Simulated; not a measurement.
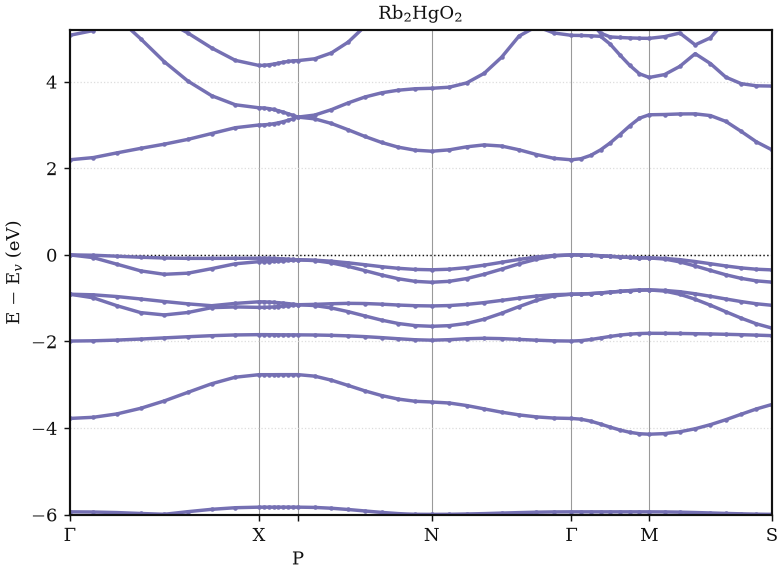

Band structure. Energies are counted from the top of the valence band. The path runs straight from each named point to the next.

Calculation on Rb₂HgO₂, space group I4/mmm, 5 atoms in the cell; a = 4.14 Å, b = 4.14 Å, c = 7.71 Å, α = 74.40°, β = 74.40°, γ = 90.00°.

DFT with PBE, PAW plane waves, no spin polarisation, 7×7×4 k mesh, 420 eV cutoff.

Q: Is there a gap? Give its size, its kind and where the band edges lie.

A: A semiconductor. The gap along this path is 2.20 eV and direct: both edges lie at Γ.

Q: How much do the top valence band and the lowest conduction band disperse along the path?

A: The top valence band spans 0.3 eV and the lowest conduction band 1.1 eV; the flat valence band points to heavy, poorly mobile holes.

Q: How many bands meet at the valence-band top?

A: Two bands meet at the valence-band top at Γ: it is doubly degenerate (spin aside).

Spin-orbit coupling is left out, which matters for Hg.

Timing: the run behind this (5 atoms in its input) took 43 s on one thread (processor not recorded). The program was a development build.
